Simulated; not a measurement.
```
Pb S
1.0
    12.02784    0.00000    0.00000
     0.00000    4.22497    0.00000
     0.00000    0.00000    4.27502
Pb S
4 4
Direct
  0.87521 0.25000 0.24902
  0.37521 0.25000 0.25098
  0.12479 0.75000 0.75098
  0.62479 0.75000 0.74902
  0.62491 0.25000 0.24881
  0.12491 0.25000 0.25119
  0.37509 0.75000 0.75119
  0.87509 0.75000 0.74881
```

Space group Pnma; a cell that goes back to a database of computed crystals (as listed there, or changed since), not necessarily the ambient phase.

All numbers below come from DFT, PBE, plane-wave PAW, default files, scalar-relativistic.

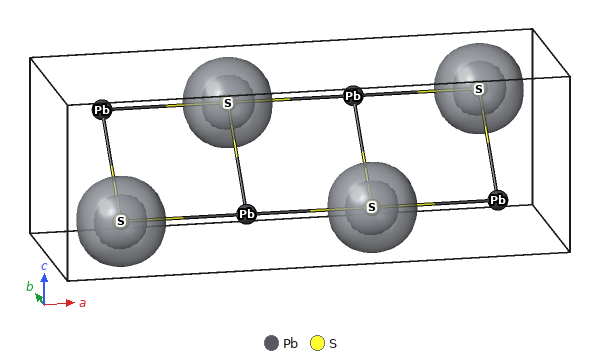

PbS. Isosurface of the electron localisation function at 0.8 (grey), seen slightly off an axis. Core shells and regions of very low density are left out. Sticks mark near contacts.

In a PAW calculation such maps are meaningful between the atoms, not at the nuclei.

Identify the bonds, lone pairs and shells in this picture.

Answer. At this value the surface marks out four regions wrapped around S (the valence shell of each), counted in one cell of 8 atoms. Any copies at cell faces, edges or corners count once. Profiles from the grid: Pb–S (3.00 Å): the ELF peaks at about 0.85 in the valence shell of S, 0.8 Å from its nucleus, and drops to about 0.20 between the two atoms.

The run behind this (8 atoms in its input) needed 7.9 min of wall time on one thread of Arm Neoverse N1, with a peak memory of 0.72 GiB. The command was `dft run input.yaml --threads 1 --pin off --max-ram 3072MiB --backend cpu --events-out ev --progress --plain --runs-dir out`. The host was shared, and the program was a development build.
